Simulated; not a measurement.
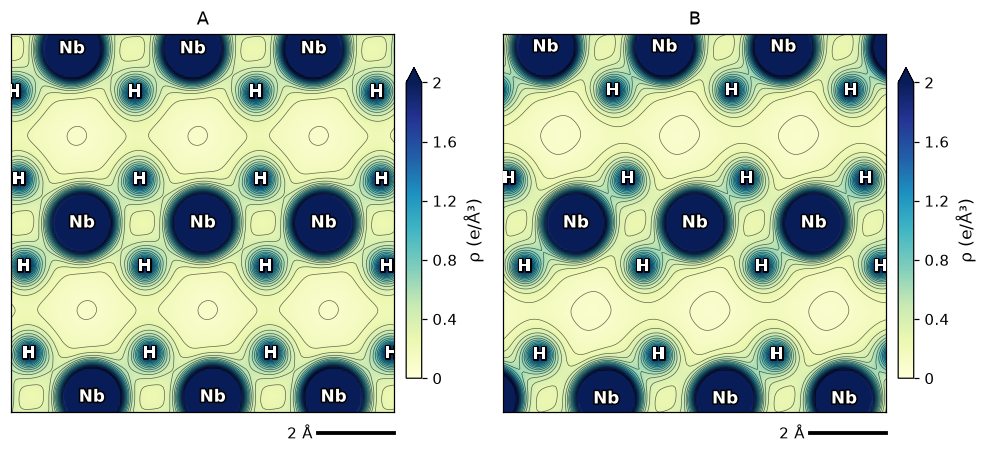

NbH2. The valence pseudo-density of two cells that differ in size and shape, on the (11̄0) plane of each (indices in the axes of the calculation cell), at one length scale and on one colour scale; one has 7.9 and the other 8.3 Å³ an atom.

These are results of an electronic-structure code, DFT PBEsol, scalar-relativistic, plane waves, PAW, not measurements.

The density is the valence pseudo-density of a PAW calculation; it isn't the true density close to the nuclei.

> Which panel shows the smaller cell, and what does the compression change?

Panel A is the smaller cell, by 5 % in volume. From the larger cell to the smaller, the shortest Nb–H contact goes from 1.78 to 1.90 Å, and the density at its midpoint from 1.1 to 0.82 e/Å³; the pressure goes from −5 to −3.8 GPa.

Of two timed runs behind this (PBEsol single point; inputs of 3 atoms), the shorter took 16 s of wall time and the longer 20 s, on one thread of Arm Neoverse N1. The hosts were shared, so the times are rough. The program was a development build.
